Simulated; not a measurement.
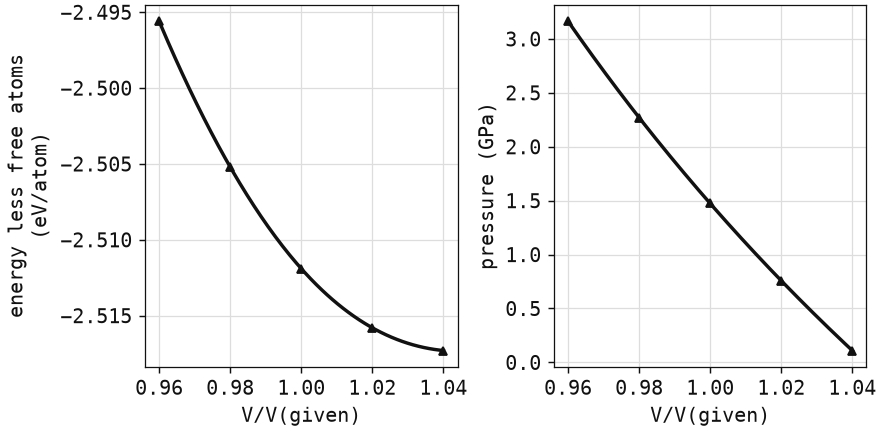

The picture above shows the energy less free atoms and pressure against V/V(given) for CaTl, space group Pm-3m (No. 221).

Starting cell:
```xyz
2
Lattice="3.8470 0.0000 0.0000 0.0000 3.8470 0.0000 0.0000 0.0000 3.8470" Properties=species:S:1:pos:R:3 pbc="T T T"
Ca    0.0000    0.0000    0.0000
Tl    1.9235    1.9235    1.9235
```

Computed with an electronic-structure code: periodic Kohn-Sham DFT of a crystal at fixed atoms, scaled to the stated factor times the given cell; pressure positive in compression, energy less spherical unpolarised free atoms. Level: PBE, no spin-orbit coupling.

method all-electron LAPW; relativity scalar; k mesh 10×10×10; occupations Fermi–Dirac; smearing width 0.03 eV; basis error target 1 (meV/atom); nucleus Gaussian.

V(given) is 28.47 Å³/atom.

> How does the energy less free atoms vary with V/V(given)?

It falls from −2.4956 eV/atom at V/V(given) 0.96 to −2.5173 eV/atom at 1.04.

> What does the pressure do across the range?

It falls from 3.163 GPa at V/V(given) 0.96 to 0.110 GPa at 1.04.

Keep in mind: no spin-orbit coupling on heavy atoms; the volumes run don't bracket the minimum of the energy, so any equilibrium value is extrapolated.

Time and hardware: 5 timed runs behind this (inputs of 2 atoms) took 8.8 to 19 s of wall time each (median 8.9 s), on one thread (processor not recorded). Launch command: `dft run input.yaml --threads 1 --pin off --max-ram 2048MiB --backend cpu --events-out ev --progress --plain --runs-dir out`. The program was a development build.
